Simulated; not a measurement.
## Nudged elastic band, with input and output: Al (part 2 of 2)

The same run, continued: Al (defect cell, 19 atoms in the cell); DFT PBEsol, scalar-relativistic, plane waves, PAW, no spin polarisation; cutoff 420 eV, 4×4×4 k-mesh, Gaussian smearing of 0.1 eV. The structure derives from an entry of the Crystallography Open Database. It belongs to a series of runs on one base structure; here: band between the two ends.

Geometry of the input (Å; fractional positions):
```
6.0233  2.0078  4.0156
-6.0233  -2.0078  4.0156
2.0078  -6.0233  -4.0156
Al 0.1515  0.0529  0.7044
Al 0.6084  0.2041  0.8016
Al 0.0975  0.6932  0.8016
Al 0.1959  0.3975  0.6043
Al 0.3000  0.1000  0.4000
Al 0.5500  0.8500  0.9000
Al 0.6481  0.5479  0.6960
Al 0.7529  0.2485  0.5014
Al 0.0025  0.0068  -0.0016
Al 0.2479  0.7519  0.4997
Al 0.3471  0.4515  0.2986
Al 0.4519  0.1521  0.1040
Al 0.7068  0.9084  0.6043
Al 0.8000  0.6000  0.4000
Al 0.9041  0.3025  0.1957
Al 0.3932  0.7916  0.1957
Al 0.4916  0.4959  0.9984
Al 0.8521  0.9481  0.3003
Al 0.9485  0.6471  0.0956
```

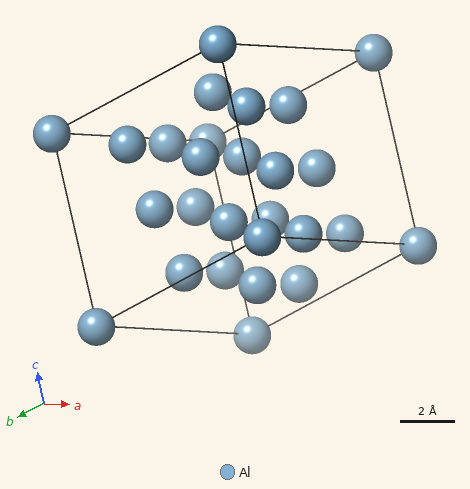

*The starting structure (spheres-only view of the cell of the calculation, seen at an oblique angle).*

Output, continued:
```
  k-point 0: bands = ["-3.4683", "-0.1054", "0.0017", "0.0694", "0.1243", "0.3528", "0.3888", "0.4674", "0.4729", "0.6703", "0.6722", "1.0380", "1.5829", "3.4827", "3.5815", "3.8929", "4.0796", "4.7945", "6.1825", "6.7203", "6.8830", "6.9906", "7.2829", "7.3564", "7.3746", "7.3850", "7.4478", "7.5301", "7.6420", "7.7071", "7.7241", "7.8769", "7.9532", "8.0192", "8.3427", "8.5951", "8.7562", "9.1343", "9.2728", "9.3746", "9.6278", "9.8100", "9.9943", "10.8301", "10.8999", "11.0447", "11.1476", "11.3271"]
  k-point 1: bands = ["-3.2449", "-1.4536", "-0.1734", "-0.1463", "-0.1401", "-0.0112", "0.2402", "0.6078", "1.5907", "1.6259", "1.6486", "1.9503", "2.0936", "2.1683", "2.8399", "4.9008", "5.0613", "5.1104", "5.2248", "5.4477", "5.5366", "5.8205", "6.4174", "6.4300", "6.7158", "6.9323", "7.0434", "7.2270", "7.7562", "8.1760", "8.3123", "8.4151", "8.5957", "8.8028", "9.0159", "9.1208", "9.7967", "9.9231", "9.9460", "10.1083", "10.2227", "10.4065", "10.4593", "10.5316", "10.7728", "10.9064", "10.9071", "10.9629"]
  k-point 2: bands = ["-2.6758", "-2.4535", "-0.3920", "-0.3658", "-0.2556", "-0.2459", "0.8484", "0.9416", "1.0456", "1.4733", "3.0285", "3.0719", "3.1162", "3.2262", "3.2504", "3.3235", "3.6690", "3.7379", "4.6329", "4.6943", "5.5419", "5.6554", "6.5298", "6.6200", "6.7585", "6.8291", "7.0067", "7.3517", "7.9668", "8.0650", "8.2980", "8.4340", "8.7860", "8.7883", "8.9938", "9.5419", "9.9562", "9.9924", "10.0984", "10.2557", "10.2681", "10.3024", "10.4351", "10.4921", "10.6384", "10.6653", "10.7862", "11.0204"]
  k-point 35: bands = ["-1.8396", "-1.8376", "-1.6756", "-1.4195", "-1.2729", "-0.8636", "2.1198", "2.1206", "2.1459", "2.2681", "2.3269", "2.5404", "2.5646", "3.0640", "4.7182", "4.8787", "5.1447", "5.3155", "5.3613", "5.5919", "5.5975", "5.6560", "5.7387", "5.7478", "5.8074", "5.9537", "6.0436", "6.2136", "6.3005", "6.3098", "6.6322", "6.8983", "6.8994", "7.1827", "7.8402", "7.8644", "8.3889", "8.4671", "12.2369", "12.2405", "12.3540", "12.3893", "12.4020", "12.5948", "12.6467", "12.6690", "12.7052", "12.7935"]
this run last wrote the band of iteration 4 to [file]
--- NEB band (7 images, 4 band iterations, 122 SCF iterations) ---
  forward barrier  = 0.659837 eV
  backward barrier = 0.659837 eV
  lagrangian_above_aufbau_ev (what the smearing adds, to first order; not taken off the barriers): saddle image -0.021220 eV, end points -0.019968 and -0.019969 eV
  energies are F+E_penalty+E_count in eV, relative to image 0
  image     s (Å)  Δ vs image 0  max|band force component| (eV/Å)
      0    0.0000      0.000000                                 —
      1    0.5033      0.180236                          4.251e-3
      2    1.0064      0.508418                          1.028e-2
  *   3    1.5096      0.659837                          1.352e-2
      4    2.0128      0.508418                          1.028e-2
      5    2.5160      0.180236                          4.250e-3
      6    3.0192     -0.000000                                 —
  highest-image geometry (image 3):
  cell:  # Å, volume = 323.7480 Å³
    - [6.0233342682, 2.0077780894, 4.0155561788]
    - [-6.0233342682, -2.0077780894, 4.0155561788]
    - [2.0077780894, -6.0233342682, -4.0155561788]
  atoms:
    - { symbol: Al, position: [0.09999996163052297, 0.19999998321878296, 0.7999999438992492] }
    - { symbol: Al, position: [0.6000000224905719, 0.19999999957702305, 0.7999999886859472] }
    - { symbol: Al, position: [0.09999998992723855, 0.6999999689378203, 0.7999999937696162] }
    - { symbol: Al, position: [0.21330426430442503, 0.416733685467058, 0.5917839284878044] }
    - { symbol: Al, position: [0.3049941959580386, 0.10526122242078914, 0.4050731598337182] }
    - { symbol: Al, position: [0.5491966889292538, 0.8561323858227978, 0.9053290737994025] }
    - { symbol: Al, position: [0.6508032996930522, 0.5438675906900048, 0.6946708921385432] }
    - { symbol: Al, position: [0.7602070697699008, 0.24735762707035758, 0.5075647077746062] }
    - { symbol: Al, position: [-0.013304284318058714, -0.016733707245686694, 0.008216030989016678] }
    - { symbol: Al, position: [0.2421752267613717, 0.7613887751728607, 0.5035639946530658] }
    - { symbol: Al, position: [0.3303194604551622, 0.44335164683005707, 0.2736711006214489] }
    - { symbol: Al, position: [0.439792958299431, 0.15264236205430232, 0.09243531781181584] }
    - { symbol: Al, position: [0.6750502409592423, 0.8784796711408809, 0.5917839327176311] }
    - { symbol: Al, position: [0.7998119330747463, 0.6000789632364667, 0.4050731550877468] }
    - { symbol: Al, position: [0.895005799225961, 0.2947387984154169, 0.19492687644611875] }
    - { symbol: Al, position: [0.4001880839555919, 0.799921079302429, 0.1949268810530979] }
    - { symbol: Al, position: [0.5249497407135136, 0.5215203161054021, 1.0082160340557553] }
    - { symbol: Al, position: [0.8696805765532426, 0.9566483752923071, 0.32632895809272416] }
    - { symbol: Al, position: [0.9578247716167931, 0.6386112564909295, 0.09643603008269129] }
```

The last band as extended XYZ (Å, eV, eV/Å):
```
19
Lattice="6.0233 2.0078 4.0156 -6.0233 -2.0078 4.0156 2.0078 -6.0233 -4.0156" Properties=species:S:1:pos:R:3:forces:R:3 image=0 energy=-9965.63293
Al    2.0078   -4.0448   -2.0078    0.0044   0.0010   0.0000
Al    4.0447   -4.0166    0.0435   -0.0023   0.0000   0.0020
Al   -1.9786   -6.0244   -0.0435   -0.0023   0.0000  -0.0020
Al   -0.0011   -4.0447   -0.0435    0.0000   0.0023  -0.0020
Al    2.0078   -2.0078    0.0000    0.0000   0.0000   0.0000
Al    0.0000   -6.0233    2.0078    0.0000   0.0000   0.0000
Al    2.0012   -3.9908    2.0078   -0.0014  -0.0011   0.0000
Al    4.0448   -2.0077    2.0078   -0.0010   0.0044   0.0000
Al   -0.0291    0.0011    0.0435    0.0023   0.0000   0.0020
Al   -2.0325   -4.0221    2.0078    0.0011  -0.0014   0.0000
Al   -0.0292   -2.0078    2.0078    0.0010  -0.0044   0.0000
Al    2.0143   -0.0247    2.0078    0.0014   0.0011   0.0000
Al   -0.0011   -4.0447    4.0591    0.0000   0.0023   0.0020
Al    2.0078   -2.0078    4.0156    0.0000   0.0000   0.0000
Al    4.0166    0.0291    4.0591    0.0000  -0.0023   0.0020
Al   -2.0067   -1.9786    3.9721    0.0000  -0.0023  -0.0020
Al    1.9786   -6.0222   -0.0435    0.0023   0.0000  -0.0020
Al    0.0247   -2.0012    6.0233   -0.0011   0.0014   0.0000
Al    2.0077    0.0292    6.0233   -0.0044  -0.0010   0.0000
19
Lattice="6.0233 2.0078 4.0156 -6.0233 -2.0078 4.0156 2.0078 -6.0233 -4.0156" Properties=species:S:1:pos:R:3:forces:R:3 image=1 energy=-9965.45270
Al    1.7199   -4.3345   -2.0078    0.4174   0.4005   0.0000
Al    4.0118   -4.0173    0.0008   -0.0132  -0.0228   0.0096
Al   -2.0115   -6.0251   -0.0008   -0.0132  -0.0228  -0.0096
Al   -0.0308   -4.0210    0.0667   -0.0089  -0.0545  -0.0761
Al    2.0101   -2.0314    0.0025   -0.0280  -0.0119  -0.0112
Al   -0.0152   -6.0443    2.0078   -0.0073  -0.0038   0.0000
Al    2.0220   -3.9621    2.0078   -0.0361  -0.0230   0.0000
Al    4.1017   -2.0291    2.0078   -0.0443  -0.0196   0.0000
Al   -0.0024   -0.0265   -0.0700   -0.0512  -0.0004   0.0772
Al   -2.1011   -4.0533    2.0078   -0.0065  -0.0110   0.0000
Al   -0.0840   -1.9261    2.0078    0.0111  -0.0717   0.0000
Al    1.9876   -0.0298    2.0078    0.0266  -0.0539   0.0000
Al   -0.0308   -4.0210    3.9488   -0.0089  -0.0545   0.0761
Al    2.0101   -2.0314    4.0131   -0.0280  -0.0119   0.0112
Al    4.0127    0.0310    4.0231   -0.0175  -0.0263   0.0221
Al   -2.0107   -1.9768    4.0081   -0.0175  -0.0263  -0.0221
Al    2.0054   -6.0498    0.0700   -0.0512  -0.0004  -0.0772
Al    0.0792   -2.0578    6.0233   -0.0658   0.0391   0.0000
Al    2.0693    0.0614    6.0233   -0.0576  -0.0247   0.0000
19
Lattice="6.0233 2.0078 4.0156 -6.0233 -2.0078 4.0156 2.0078 -6.0233 -4.0156" Properties=species:S:1:pos:R:3:forces:R:3 image=2 energy=-9965.12452
Al    1.3719   -4.6720   -2.0078    0.4015   0.3624   0.0000
Al    4.0061   -4.0154   -0.0060   -0.0293  -0.0181  -0.0060
Al   -2.0172   -6.0232    0.0060   -0.0293  -0.0181   0.0060
Al   -0.0421   -3.9945    0.1273   -0.0285  -0.0395  -0.0268
Al    2.0148   -2.0386    0.0126   -0.0206  -0.0157  -0.0050
Al   -0.0274   -6.0593    2.0078   -0.0187  -0.0074   0.0000
Al    2.0331   -3.9617    2.0078   -0.0244  -0.0131   0.0000
Al    4.1176   -2.0339    2.0078   -0.0096  -0.0326   0.0000
Al    0.0197   -0.0445   -0.1315   -0.0407  -0.0254   0.0240
Al   -2.1159   -4.0633    2.0078   -0.0282  -0.0145   0.0000
Al   -0.1139   -1.8851    2.0078   -0.0085  -0.0249   0.0000
Al    1.9509   -0.0036    2.0078    0.0231  -0.0426   0.0000
Al   -0.0421   -3.9945    3.8882   -0.0285  -0.0395   0.0268
Al    2.0148   -2.0386    4.0030   -0.0206  -0.0157   0.0050
Al    4.0090    0.0327    4.0042   -0.0181  -0.0217   0.0077
Al   -2.0144   -1.9751    4.0269   -0.0181  -0.0217  -0.0077
Al    2.0275   -6.0678    0.1315   -0.0407  -0.0254  -0.0240
Al    0.1159   -2.1071    6.0233   -0.0327   0.0159   0.0000
Al    2.1004    0.0664    6.0233   -0.0283  -0.0023   0.0000
19
Lattice="6.0233 2.0078 4.0156 -6.0233 -2.0078 4.0156 2.0078 -6.0233 -4.0156" Properties=species:S:1:pos:R:3:forces:R:3 image=3 energy=-9964.97310
Al    1.0039   -5.0194   -2.0078    0.0000   0.0000   0.0000
Al    4.0156   -4.0156    0.0000    0.0000   0.0000   0.0000
Al   -2.0078   -6.0233    0.0000    0.0000   0.0000   0.0000
Al   -0.0372   -3.9730    0.1536   -0.0021   0.0065   0.0037
Al    2.0164   -2.0389    0.0208    0.0011   0.0050   0.0043
Al   -0.0311   -6.0694    2.0078   -0.0035   0.0047   0.0000
Al    2.0389   -3.9695    2.0078    0.0035  -0.0047   0.0000
Al    4.1081   -2.0275    2.0078    0.0005  -0.0055   0.0000
Al    0.0372   -0.0426   -0.1536    0.0021  -0.0065  -0.0037
Al   -2.1164   -4.0756    2.0078   -0.0116  -0.0135   0.0000
Al   -0.1314   -1.8754    2.0078   -0.0089   0.0039   0.0000
Al    1.9152    0.0198    2.0078   -0.0005   0.0055   0.0000
Al   -0.0372   -3.9730    3.8619   -0.0021   0.0065  -0.0037
Al    2.0164   -2.0389    3.9947    0.0011   0.0050  -0.0043
Al    4.0070    0.0311    3.9947   -0.0011  -0.0050  -0.0043
Al   -2.0164   -1.9767    4.0364   -0.0011  -0.0050   0.0043
Al    2.0449   -6.0659    0.1536    0.0021  -0.0065   0.0037
Al    0.1314   -2.1402    6.0233    0.0089  -0.0039   0.0000
Al    2.1164    0.0600    6.0233    0.0116   0.0135   0.0000
19
Lattice="6.0233 2.0078 4.0156 -6.0233 -2.0078 4.0156 2.0078 -6.0233 -4.0156" Properties=species:S:1:pos:R:3:forces:R:3 image=4 energy=-9965.12452
Al    0.6359   -5.3669   -2.0078   -0.4015  -0.3624   0.0000
Al    4.0250   -4.0157    0.0060    0.0293   0.0181   0.0060
Al   -1.9983   -6.0234   -0.0060    0.0293   0.0181  -0.0060
Al   -0.0197   -3.9711    0.1315    0.0407   0.0254  -0.0240
Al    2.0144   -2.0405    0.0113    0.0181   0.0217  -0.0077
Al   -0.0253   -6.0772    2.0078    0.0244   0.0131   0.0000
Al    2.0352   -3.9796    2.0078    0.0187   0.0074   0.0000
Al    4.0724   -2.0042    2.0078   -0.0231   0.0426   0.0000
Al    0.0421   -0.0210   -0.1273    0.0285   0.0395   0.0268
Al   -2.1004   -4.0819    2.0078    0.0283   0.0023   0.0000
Al   -0.1159   -1.9085    2.0078    0.0327  -0.0159   0.0000
Al    1.9057    0.0262    2.0078    0.0096   0.0326   0.0000
Al   -0.0197   -3.9711    3.8840    0.0407   0.0254   0.0240
Al    2.0144   -2.0405    4.0042    0.0181   0.0217   0.0077
Al    4.0085    0.0308    4.0030    0.0206   0.0157   0.0050
Al   -2.0148   -1.9770    4.0281    0.0206   0.0157  -0.0050
Al    2.0499   -6.0443    0.1273    0.0285   0.0395  -0.0268
Al    0.1139   -2.1305    6.0233    0.0085   0.0249   0.0000
Al    2.1159    0.0478    6.0233    0.0282   0.0145   0.0000
19
Lattice="6.0233 2.0078 4.0156 -6.0233 -2.0078 4.0156 2.0078 -6.0233 -4.0156" Properties=species:S:1:pos:R:3:forces:R:3 image=5 energy=-9965.45270
Al    0.2879   -5.7044   -2.0078   -0.4174  -0.4005   0.0000
Al    4.0193   -4.0138   -0.0008    0.0132   0.0228  -0.0096
Al   -2.0040   -6.0216    0.0008    0.0132   0.0228   0.0096
Al    0.0024   -3.9891    0.0700    0.0512   0.0004  -0.0772
Al    2.0107   -2.0388   -0.0075    0.0175   0.0263  -0.0221
Al   -0.0142   -6.0768    2.0078    0.0361   0.0230   0.0000
Al    2.0230   -3.9946    2.0078    0.0073   0.0038   0.0000
Al    4.0358   -1.9780    2.0078   -0.0266   0.0539   0.0000
Al    0.0308    0.0054   -0.0667    0.0089   0.0545   0.0761
Al   -2.0693   -4.0770    2.0078    0.0576   0.0247   0.0000
Al   -0.0792   -1.9577    2.0078    0.0658  -0.0391   0.0000
Al    1.9216    0.0213    2.0078    0.0443   0.0196   0.0000
Al    0.0024   -3.9891    3.9456    0.0512   0.0004   0.0772
Al    2.0107   -2.0388    4.0231    0.0175   0.0263   0.0221
Al    4.0132    0.0236    4.0131    0.0280   0.0119   0.0112
Al   -2.0101   -1.9842    4.0180    0.0280   0.0119  -0.0112
Al    2.0386   -6.0179    0.0667    0.0089   0.0545  -0.0761
Al    0.0840   -2.0895    6.0233   -0.0111   0.0717   0.0000
Al    2.1011    0.0377    6.0233    0.0065   0.0110   0.0000
19
Lattice="6.0233 2.0078 4.0156 -6.0233 -2.0078 4.0156 2.0078 -6.0233 -4.0156" Properties=species:S:1:pos:R:3:forces:R:3 image=6 energy=-9965.63293
Al   -0.0001   -5.9941   -2.0078   -0.0044  -0.0010   0.0000
Al    3.9864   -4.0145   -0.0435    0.0023   0.0000  -0.0020
Al   -2.0369   -6.0222    0.0435    0.0023   0.0000   0.0020
Al    0.0291   -4.0166   -0.0435   -0.0023   0.0000  -0.0020
Al    2.0067   -2.0369   -0.0435    0.0000   0.0023  -0.0020
Al    0.0066   -6.0481    2.0078    0.0014   0.0011   0.0000
Al    2.0078   -4.0156    2.0078    0.0000   0.0000   0.0000
Al    4.0090   -1.9831    2.0078   -0.0014  -0.0011   0.0000
Al    0.0011    0.0291    0.0435    0.0000  -0.0023   0.0020
Al   -2.0077   -4.0448    2.0078    0.0044   0.0010   0.0000
Al   -0.0247   -2.0143    2.0078    0.0011  -0.0014   0.0000
Al    1.9785   -0.0001    2.0078    0.0010  -0.0044   0.0000
Al    0.0291   -4.0166    4.0591   -0.0023   0.0000   0.0020
Al    2.0067   -2.0369    4.0591    0.0000   0.0023   0.0020
Al    4.0156    0.0000    4.0156    0.0000   0.0000   0.0000
Al   -2.0078   -2.0078    4.0156    0.0000   0.0000   0.0000
Al    2.0089   -5.9942   -0.0435    0.0000  -0.0023  -0.0020
Al    0.0292   -2.0077    6.0233   -0.0010   0.0044   0.0000
Al    2.0325    0.0066    6.0233   -0.0011   0.0014   0.0000
```

Results in brief:

```tsv
quantity	value
outcome	converged
highest image above the start	0.660 eV
highest image above the end	0.660 eV
electrons treated	57
hardware	4 threads of Arm Neoverse V1, 24 GiB of memory available, shared host
wall time	6.2 min (CPU time 17 min)
peak memory	2.6 GiB
```

Whether the highest image is a saddle point, and of what order, was not checked.
